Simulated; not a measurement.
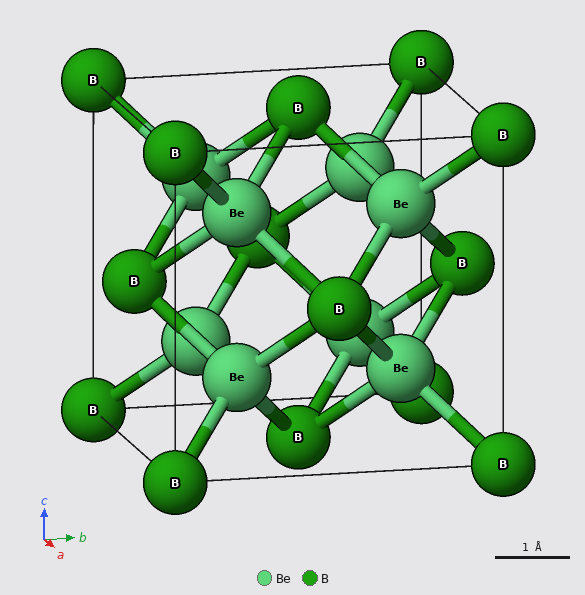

An orthographic ball-and-stick view of the structure, slightly off an axis. The parallelepiped is the conventional unit cell. Cell: a = 4.57 Å, b = 4.57 Å, c = 4.57 Å, α = 90.00°, β = 90.00°, γ = 90.00°.

Starting structure: a structure as deposited in the Crystallography Open Database. Earlier steps of the study may have refined or changed the cell and positions. An electronic-structure calculation with the program was run on it.

Q: Caption:

A: The solid is Be₂B. Space group Fm-3m (No. 225), lattice face-centred cubic. It belongs to the family called antifluorite. Cell content: 8 Be, 4 B, that is 4 formula units. Each Be atom has four B in a tetrahedral arrangement at about 2.0 Å around it. Each B atom is coordinated by eight Be in a cubic arrangement at about 2.0 Å. The bonds build a three-dimensional framework.

Calculation details: DFT r2SCAN, scalar-relativistic, plane waves, PAW; wavefunction cutoff 500 eV, k-points about 0.15 Å⁻¹ apart, Gaussian smearing of 0.1 eV, no spin polarisation.

Q: Predict the gap.

A: No gap: in this calculation bands cross the Fermi level.

Q: Predict the Bader charges.

A: Be +1.60 e; B -3.20 e.

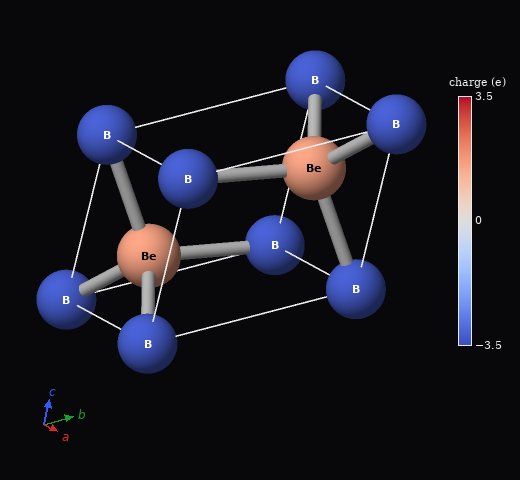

The atoms coloured by those charges. The run's cell of 3 atoms is drawn, so axes and origin can differ from the first picture.

Q: Is this the optimised geometry for these settings?

A: Yes. All forces vanish to within 0.01 eV/Å. The pressure is 0.1 GPa, close to zero.

The r2SCAN single point behind this (3 atoms in its input) took 32 s on one thread of Arm Neoverse V1, with a peak memory of 0.38 GiB. Launch command: `dft run input.yaml --threads 1 --pin off --max-ram 2560MiB --backend cpu --events-out ev --progress --plain --runs-dir out`. The host was shared, so the time is rough. The program was a development build.
